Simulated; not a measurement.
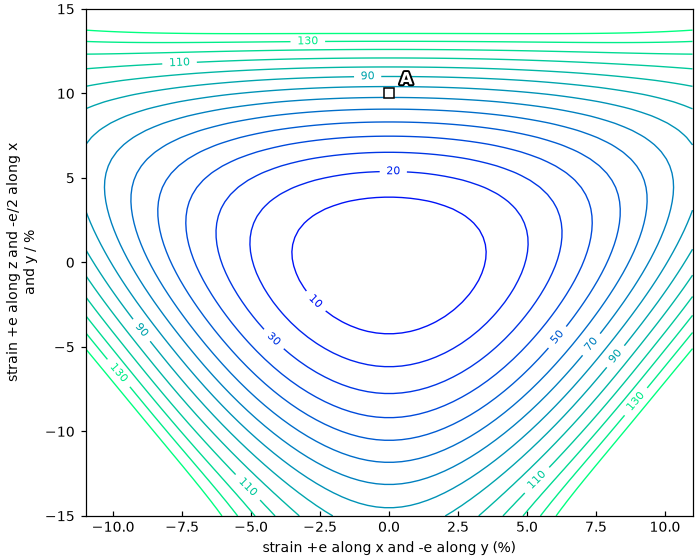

Ni (Fm-3m, No. 225; 1 atom in the cell). The energy is mapped over two homogeneous strains (x, y and z along the cube axes). The first coordinate is: strain +e along x and -e along y; the second: strain +e along z and -e/2 along x and y. Nothing is relaxed (symmetry fixes all fractional coordinates). Grid: 7 × 7 points; 28 points were computed and 21 follow by symmetry. Points are written as (first, second). Energies are in meV/atom, from the lowest grid point. Method: DFT PBE, scalar-relativistic, plane waves, PAW. Settings: cutoff 520 eV, k-mesh 22×22×22, gaussian smearing 0.15 eV, spin-polarised.

In the figure: contour lines labelled in meV/atom (none above 140), the point A. Between grid points the surface is interpolated.

Is A at rest? If not, where is it pushed?

Answer. A, at (0.0 %, 10 %), is not a stationary point. The computed force is nearly zero along the first coordinate and 16 meV/atom for each 1 % towards smaller values of the second coordinate.

Run time: the run behind this took 14 min of wall time on one thread of Intel Xeon 6975P-C (Granite Rapids). The command was `dft run input.yaml --threads 1 --pin off --max-ram 2048MiB --backend cpu --events-out ev --progress --plain --runs-dir out`. The host was shared with other jobs. The program was a development build.
